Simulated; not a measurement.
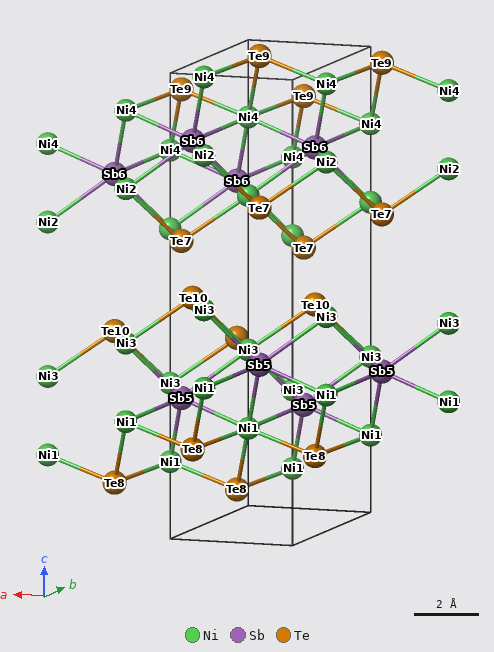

Reference structure: a crystal of Ni₂SbTe₂ (set up in P6_3/mmc) in its unrelaxed database cell. The picture is a ball-and-stick view of the cell of the calculation, repeated 2 × 2 × 1 with one cell outlined, seen from a free direction.

Theory: DFT PBE+D3(BJ), scalar-relativistic, plane waves, PAW. Settings: plane-wave cutoff 420 eV; k-point mesh 12 × 12 × 4; occupations gaussian; smearing width 0.1 eV; no spin polarisation.

The variant: The cell is strained by +1.3 % along c and +2.8 % across it (volume +6.9 %) and atoms are displaced by up to 0.04 Å (root mean square over those that move 0.03 Å) relative to the cell: Ni4 0.04 Å along −c, Te7 0.03 Å along +c. No relaxation follows.

What is the effect?

Energy change: +35.5 meV per atom. Pressure: −1.3 GPa before, −5.9 GPa after. The principal stresses (compression positive) are −4.4 GPa along c and −6.7 GPa across it. The largest forces, 0.29 eV/Å, act on 8 atoms; on Ni1 it points along −c. The forces have little in common with the displacements (cosine −0.04). Some distances before and after: Ni–Te 2.566 → 2.629 Å, Ni–Sb 2.610 → 2.654 Å. The space group stays P6_3/mmc (No. 194).

Drawn alike, the variant:

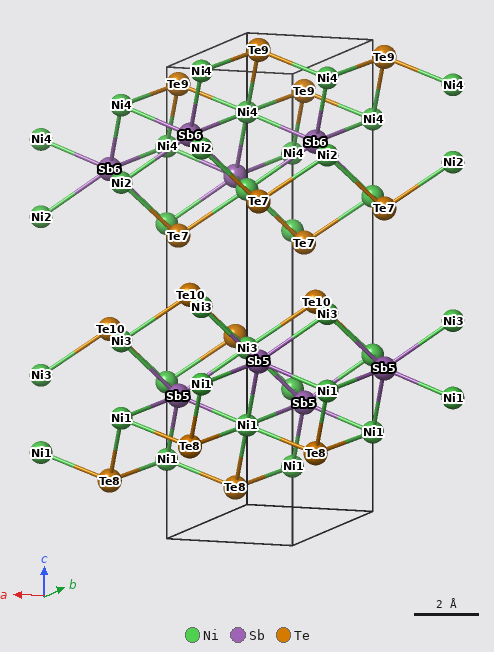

Run times: of two timed runs behind this (PBE+D3(BJ) single point; inputs of 10 atoms), the shorter needed 35 s of wall time and the longer 43 s, on 2 threads of Arm Neoverse V1. Launch command: `dft run input.yaml --threads 2 --pin off --max-ram 3584MiB --backend cpu --events-out ev --progress --plain --runs-dir out`. The hosts were shared, so the times are rough. The program was a development build.
